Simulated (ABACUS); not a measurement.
**WO$_{3}$: 7 runs along one coordinate**

System: WO$_{3}$ (Pm-3m, 4 atoms in the cell).
Method: Kohn-Sham DFT of a periodic cell, PBEsol, PseudoDojo NC SR 0.4.1 PBEsol standard, no spin polarisation (ABACUS 3.10.1).

The 7 runs differ only in the geometry, by an even scaling of the cell at fixed fractional positions. The structure derives from a Materials Project entry.

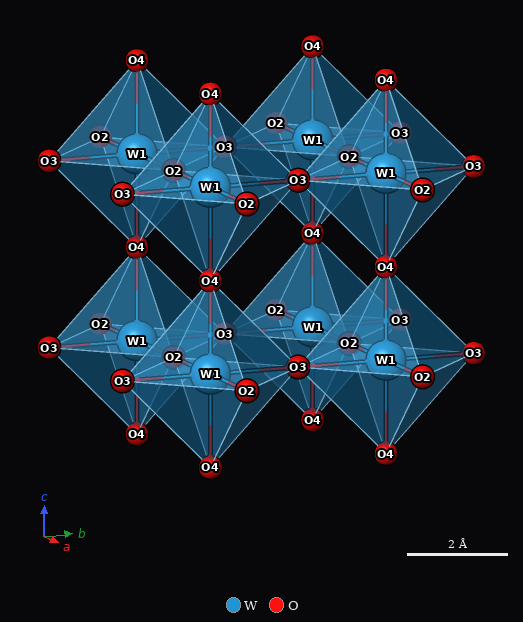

Figure 1. The structure of run 4 (polyhedral view of the cell of the calculation, seen slightly off an axis; polyhedra are completed across the faces of the cell; atoms are numbered from 1 in the order of the input). An atom can appear more than once, as a periodic image.

## Input of run 4
```
INPUT_PARAMETERS
suffix              WO3
calculation         scf
basis_type          pw
pseudo_dir          ./
symmetry            1
dft_functional      pbesol
ecutwfc             84
pseudo_rcut         7
nspin               1
nbands              20
ks_solver           dav
smearing_method     fd
smearing_sigma      0.00367493
scf_thr             1e-08
scf_nmax            100
mixing_type         broyden
mixing_beta         0.7
cal_force           1
cal_stress          1
kpar                4
```

## File STRU of run 4
```
ATOMIC_SPECIES
W 183.8400 W.upf
O 15.9990 O.upf

LATTICE_CONSTANT
1.8897261246

LATTICE_VECTORS
3.8062047500 0.0000000000 0.0000000000
0.0000000000 3.8062047500 0.0000000000
0.0000000000 0.0000000000 3.8062047500

ATOMIC_POSITIONS
Direct

W
0.0
1
0.0000000000 0.0000000000 0.0000000000 1 1 1

O
0.0
3
0.5000000000 0.0000000000 0.0000000000 1 1 1
0.0000000000 0.5000000000 0.0000000000 1 1 1
0.0000000000 0.0000000000 0.5000000000 1 1 1
```

## File KPT of run 4
```
K_POINTS
0
Gamma
7 7 7 0 0 0
```

Command:
```bash
OMP_NUM_THREADS=1 mpirun -np 4 abacus > log
```

Run 5 differs from it as follows:
```diff
-3.8062047500 0.0000000000 0.0000000000
-0.0000000000 3.8062047500 0.0000000000
-0.0000000000 0.0000000000 3.8062047500
+3.8314121386 0.0000000000 0.0000000000
+0.0000000000 3.8314121386 0.0000000000
+0.0000000000 0.0000000000 3.8314121386
```

## Results, with one run withheld

| run | volume per atom (Å³) | free energy per atom, from the lowest run given (meV) | pressure (GPa) | gap on the mesh (eV) |
| --- | --- | --- | --- | --- |
| 1 | 12.958 | 30.50 | 14.74 | 0.74 |
| 2 | 13.234 | 10.45 | 8.47 | 0.71 |
| 3 | 13.510 | 0.65 | 2.85 | 0.68 |
| 4 | 13.785 | 0.00 | −2.18 | 0.66 |
| 5 | 14.061 | ? | ? | ? |
| 6 | 14.337 | 22.45 | −10.71 | 0.60 |
| 7 | 14.612 | 43.91 | −14.31 | 0.57 |

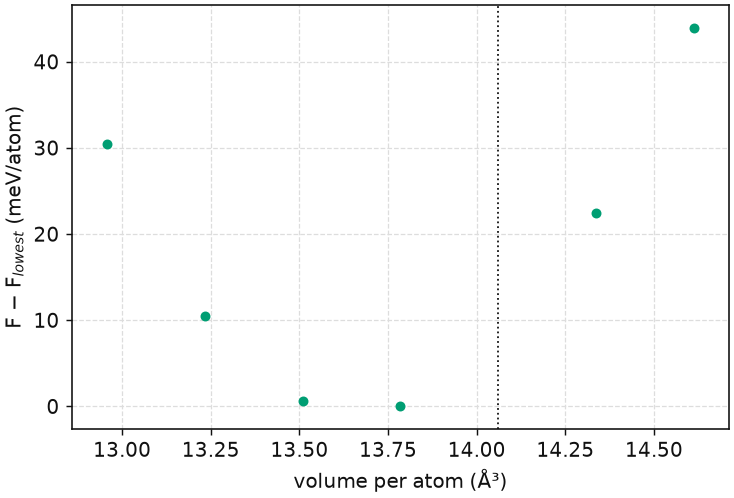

Figure 2. Free energy per atom of the runs given; the dotted line marks run 5.

What should run 5 give?

A cubic polynomial in V^(−2/3) (the Birch–Murnaghan form), fitted to the 6 runs given, misses them by at most 0.01 meV per atom. With x = V^(−2/3) − 0.17450 Å⁻², it reads F = −0.63155 − 675.05 x + 7.7447e+05 x² + 8.9044e+05 x³ (meV per atom). At run 5 it gives 7.54 meV per atom, and the run itself gives 7.56. The slope of the fit gives a pressure −dF/dV of −6.60 GPa there, and the run prints −6.69 GPa. The two needn't agree exactly: the fit is approximate, and the printed stress carries an error of its own. The fit has its minimum at 13.667 Å³ per atom, where V d²F/dV² gives 247 GPa: the bulk modulus at this level, since symmetry fixes the shape and the positions. The gap on the mesh goes, without turning, from 0.74 eV in run 1 to 0.57 eV in run 7; run 5 has 0.63 eV. These are gaps of this functional on this mesh, which can miss the band edges; they aren't the measured gap.

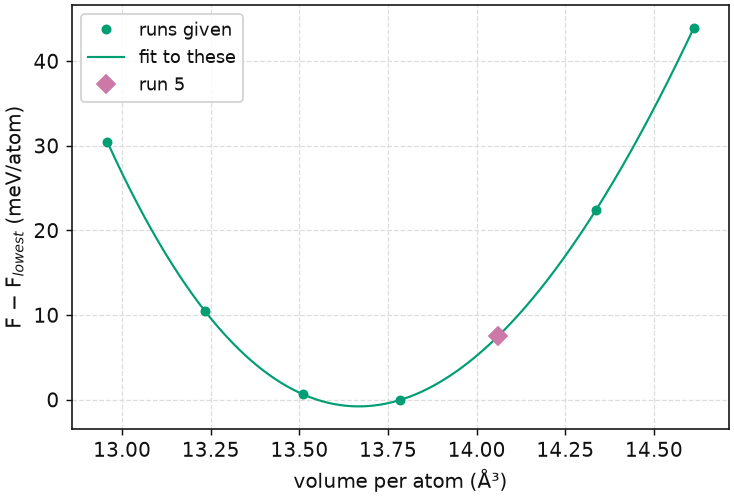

Figure 3. The fit and the withheld run.

## Some lines of the output (run 5)
```
[...]
 E_Fermi        0.4343939061         5.9102322990
 E_Fermi        0.4359918739         5.9319737673
 E_Fermi        0.4378617004         5.9574140612
 E_Fermi        0.4377647381         5.9560948222
 E_Fermi        0.4378948238         5.9578647282
 E_Fermi        0.4378122609         5.9567414030
 E_Fermi        0.4377353433         5.9556948846
 E_Fermi        0.4377597491         5.9560269432
 E_KS(sigma->0) -250.7234017049      -3411.2668851294
 E_Fermi        0.4377661802         5.9561144423
 final etot is -3411.2669968 eV
 EFERMI = 5.9561144423 eV
 TOTAL-PRESSURE: -66.869127 KBAR
 !FINAL_ETOT_IS -3411.2669968288450946 eV
```

Notes: Spin–orbit coupling is left out, which matters for W.

Time and hardware: 7 timed runs behind this (PBEsol equation of state; inputs of 4 atoms) took 9.9 to 11 s of wall time each (median 10 s), on 4 MPI ranks of Intel Xeon Platinum 8488C (Sapphire Rapids). The hosts were shared with other jobs.
